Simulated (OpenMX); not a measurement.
# K: 7 runs along one coordinate

System: K (Im-3m, 1 atom in the cell).
Method: Kohn-Sham DFT of a periodic cell, PBE, OpenMX 2013 PBE set, no spin polarisation (OpenMX 3.8.5).

The 7 runs differ only in the geometry, by an even scaling of the cell at fixed fractional positions. The structure derives from a Materials Project entry.

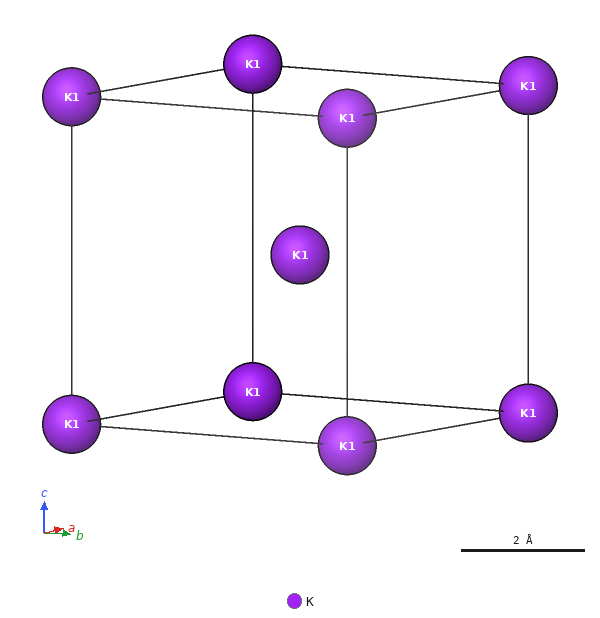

Figure 1. The structure of run 4 (ball-and-stick view of the cell 2 times as large as that of the calculation, set on its symmetry axes, seen at an oblique angle; atoms are numbered from 1 in the order of the input). An atom can appear more than once, as a periodic image.

**Input of run 4**
```
System.CurrrentDirectory             ./
System.Name                          K
DATA.PATH                            ./DFT_DATA13
level.of.stdout                      1
level.of.fileout                     0
Species.Number                       1
<Definition.of.Atomic.Species
  K   K10.0-s3p2d2           K_PBE13
Definition.of.Atomic.Species>

Atoms.Number                         1
Atoms.SpeciesAndCoordinates.Unit     FRAC
<Atoms.SpeciesAndCoordinates
    1  K     0.0000000000    0.0000000000    0.0000000000   4.500  4.500
Atoms.SpeciesAndCoordinates>

Atoms.UnitVectors.Unit               Ang
<Atoms.UnitVectors
    -2.6975585167    2.6975585167    2.6975585167
     2.6975585167   -2.6975585167    2.6975585167
     2.6975585167    2.6975585167   -2.6975585167
Atoms.UnitVectors>

scf.XcType                           GGA-PBE
scf.SpinPolarization                 off
scf.ElectronicTemperature            580.226
scf.energycutoff                     300.0
scf.maxIter                          100
scf.EigenvalueSolver                 band
scf.Kgrid                            7 7 7
scf.Mixing.Type                      rmm-diisk
scf.Init.Mixing.Weight               0.05
scf.Min.Mixing.Weight                0.001
scf.Max.Mixing.Weight                0.3
scf.Mixing.History                   25
scf.Mixing.StartPulay                8
scf.criterion                        1.0e-8
scf.stress.tensor                    on
MD.Type                              nomd
Band.dispersion                      on
Band.Nkpath                          6
<Band.kpath
   13   0.000000  0.000000  0.000000    0.500000 -0.500000  0.500000  G H
    9   0.500000 -0.500000  0.500000    0.000000  0.000000  0.500000  H N
    9   0.000000  0.000000  0.500000    0.000000  0.000000  0.000000  N G
   11   0.000000  0.000000  0.000000    0.250000  0.250000  0.250000  G P
   11   0.250000  0.250000  0.250000    0.500000 -0.500000  0.500000  P H
    6   0.250000  0.250000  0.250000    0.000000  0.000000  0.500000  P N
Band.kpath>
```

Command:
```bash
openmx K.dat -nt 1 > K.std
```

Lattice vectors (Å) and fractional positions of run 4:
```
  -2.697559    2.697559    2.697559
   2.697559   -2.697559    2.697559
   2.697559    2.697559   -2.697559
K   0.000000  0.000000  0.000000
```

Run 6 has the same physical settings and fractional positions; its lattice vectors (Å) are:
```
  -2.733057    2.733057    2.733057
   2.733057   -2.733057    2.733057
   2.733057    2.733057   -2.733057
```

**Results, with one run withheld**

```tsv
run	volume per atom (Å³)	free energy per atom, from the lowest run given (meV)
1	73.807	0.00
2	75.378	0.27
3	76.948	1.20
4	78.519	2.87
5	80.089	5.06
6	81.659	?
7	83.230	11.16
```

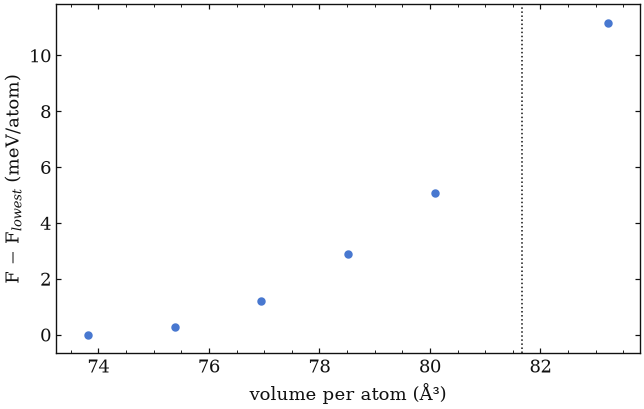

Figure 2. Free energy per atom of the runs given; the dotted line marks run 6.

What should run 6 give?

A cubic polynomial in V^(−2/3) (the Birch–Murnaghan form), fitted to the 6 runs given, misses them by at most 0.02 meV per atom. With x = V^(−2/3) − 0.05483 Å⁻², it reads F = 2.119 − 2285.4 x + 6.2711e+05 x² − 6.8769e+06 x³ (meV per atom). At run 6 it gives 7.86 meV per atom, and the run itself gives 7.87. The fit has its minimum at 74.047 Å³ per atom, where V d²F/dV² gives 3.64 GPa: the bulk modulus at this level, since symmetry fixes the shape and the positions.

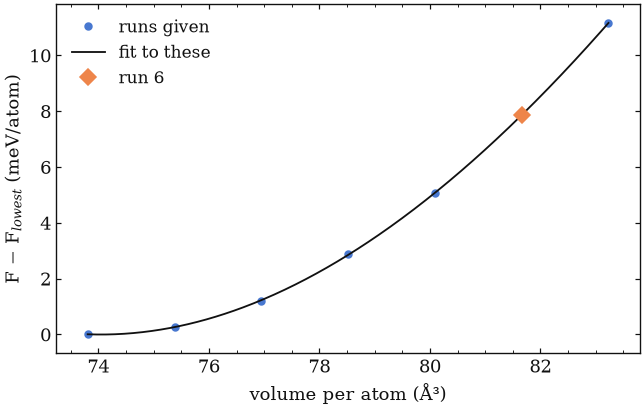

Figure 3. The fit and the withheld run.

**Some lines of the output (run 6)**
```
[...]
  Cell_Volume =    551.064533892190 (Bohr^3)
        Total energy (Hartree) at MD = 1
   kloop=0
   kloop=1
   kloop=171
```

Notes: With a small basis of atomic orbitals these values can differ much from converged plane-wave results.

Wall times: PBE single point (6 runs), 24 to 29 s each; PBE band structure, 29 s. They ran on one thread of Arm Neoverse V1. Each time covers all that its run computed. The hosts were shared with other jobs.
